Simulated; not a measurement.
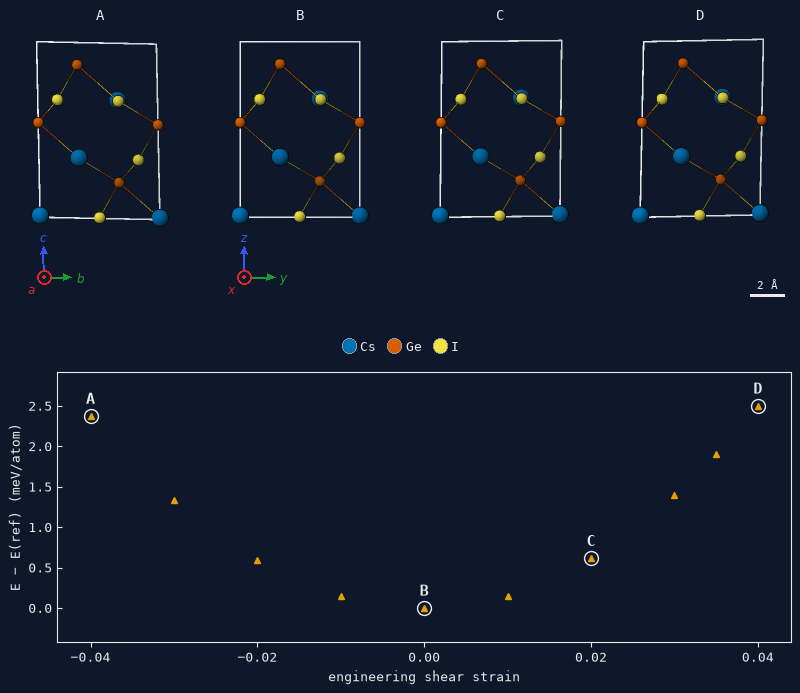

A scan of crystalline CsGeI$_{3}$ (R3m): the cell is strained in shear in the yz plane, with the atoms kept at their fractional coordinates. x, y and z are the Cartesian axes of the input. The lettered frames are marked on the plot. The picture is a ball-and-stick view of the conventional cell (3 times the calculation's cell), seen along the a axis. Lengths and directions refer to the drawn axes.

These are results of DFT LDA, scalar-relativistic, plane waves, PAW, not measurements. (plane-wave cutoff 420 eV; k-point mesh 6 × 6 × 6; occupations gaussian; smearing width 0.05 eV; no spin polarisation). Energies (free energies at the smearing named) are counted from the cell as listed in its source, which wasn't relaxed.

### Read off the main features of the energy profile.

Of the computed points the lowest is at the strain 0.00, 0.00 meV/atom. The end points stand at 2.37 meV/atom (−0.04) and 2.50 meV/atom (0.04). The unrelaxed reference is under a pressure of −1.4 GPa. The distortion takes the space group from R3m to Cm. At the strain −0.04 the cell of the drawing goes b 8.358 → 8.359 Å, c 10.610 → 10.612 Å, α 90.0° → 92.0°.

Timing: 10 of the runs behind this (LDA single point; inputs of 5 atoms) took 46 to 96 s of wall time each (median 69 s), on one thread of Arm Neoverse V1. Launch command: `dft run input.yaml --threads 1 --pin off --max-ram 2560MiB --backend cpu --events-out ev --progress --plain --runs-dir out`. The hosts were shared with other jobs. The program was a development build.
